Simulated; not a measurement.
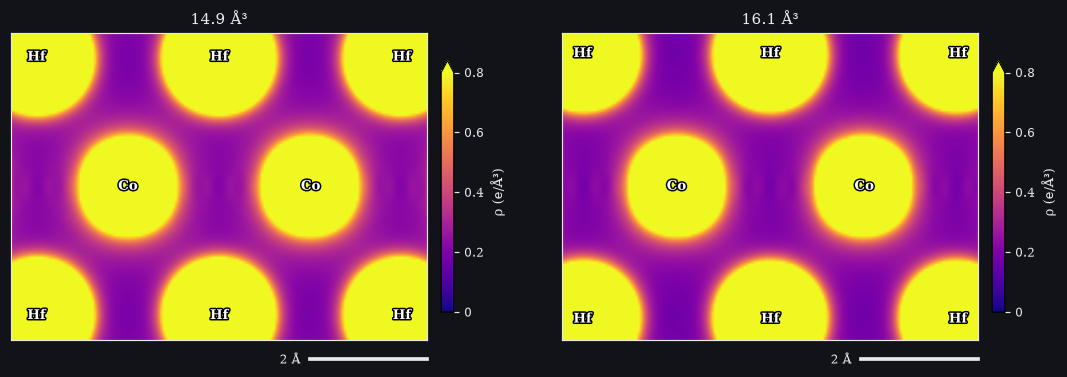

HfCo. The valence pseudo-density of cells scaled evenly to different volumes (given per atom above each panel), on the (11̄0) plane of each (indices in the axes of the cell below), at one length scale and on one colour scale.

Spin-polarised.

Level of theory: DFT, PBE, PAW with the program's default frozen-core files, scalar-relativistic.

In a PAW calculation such maps are meaningful between the atoms, not at the nuclei.

The largest cell:

```
CELL_PARAMETERS angstrom
3.18495 0.00000 0.00000
0.00000 3.18495 0.00000
0.00000 0.00000 3.18495
ATOMIC_POSITIONS crystal
Hf 0.50000 0.50000 0.50000
Co 0.00000 0.00000 0.00000
```

| volume (Å³/atom) | Hf–Co contact in the plane (Å) | ρ at its midpoint (e/Å³) | pressure (GPa) | largest moment (μB) | 
| --- | --- | --- | --- | --- |
| 14.89 | 2.685 | 0.300 | 9.9 | 0.60 | 
| 15.84 | 2.740 | ? | ? | ? | 
| 16.15 | 2.758 | 0.270 | −2.1 | 1.10 | 

### What values belong in the row with question marks?

Over the known rows ln ρ falls by 1.44 per Å of Hf–Co distance (the line through the two), which gives 0.277 e/Å³ at 2.740 Å; the calculation gives 0.278 e/Å³. For the pressure, a straight line in volume between the neighbouring rows gives 0.9 GPa; the calculation gives 0.8. For the largest moment, a straight line in volume between the neighbouring rows gives 0.98 μB; the calculation gives 1.06.

Run times: 3 timed runs behind this (inputs of 2 atoms) needed 16 to 28 s of wall time each, on one thread of Arm Neoverse V2. Launch command: `dft run input.yaml --threads 1 --pin off --max-ram 3072MiB --backend cpu --events-out ev --progress --plain --runs-dir out`. The hosts were shared with other jobs. The program was a development build.
